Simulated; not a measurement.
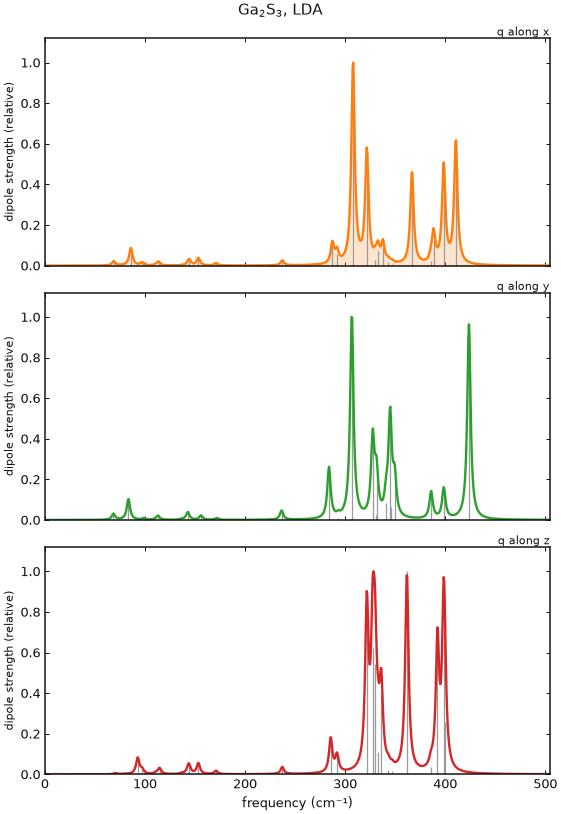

Plotted: polar optical modes, transverse and longitudinal, for each direction of approach to the zone centre for Ga₂S₃, space group Cc (No. 9). Lines are broadened by Lorentzians of 4 cm⁻¹ full width; each panel is scaled to its strongest line.

Starting cell:
```xyz
10
Lattice="5.4647 -3.1465 0.0000 5.4647 3.1465 0.0000 -3.5759 0.0000 5.9417" Properties=species:S:1:pos:R:3 pbc="T T T"
Ga    5.4729   -0.6055    0.7376
Ga    3.6849    0.6055    3.7085
Ga    1.7743   -0.4304    0.6897
Ga   -0.0136    0.4304    3.6606
S     1.8616   -2.6216    5.8263
S     3.6495    2.6216    2.8554
S     1.9006   -0.6383    2.9867
S     0.1127    0.6383    5.9576
S     7.3779    0.5063    0.0555
S     5.5899   -0.5063    3.0264
```

Computed with an electronic-structure code: optical phonons of an insulator on the approach to the zone centre along x, y and z with the field of polar modes, imaginary frequencies are negative; plane waves with PAW datasets. Level: LDA, no spin polarisation.

wave cutoff 420 eV; k mesh 6×6×6; occupations fixed; pressure 0 GPa.

Cost: the LDA phonon run behind this took 35 min of wall time on 2 threads of Arm Neoverse V2, with a peak memory of 4.9 GiB. Command: `dft run input.yaml --threads 2 --pin off --max-ram 6144MiB --backend cpu --events-out ev --progress --plain --runs-dir out`. The host was shared with other jobs. The program was a development build.
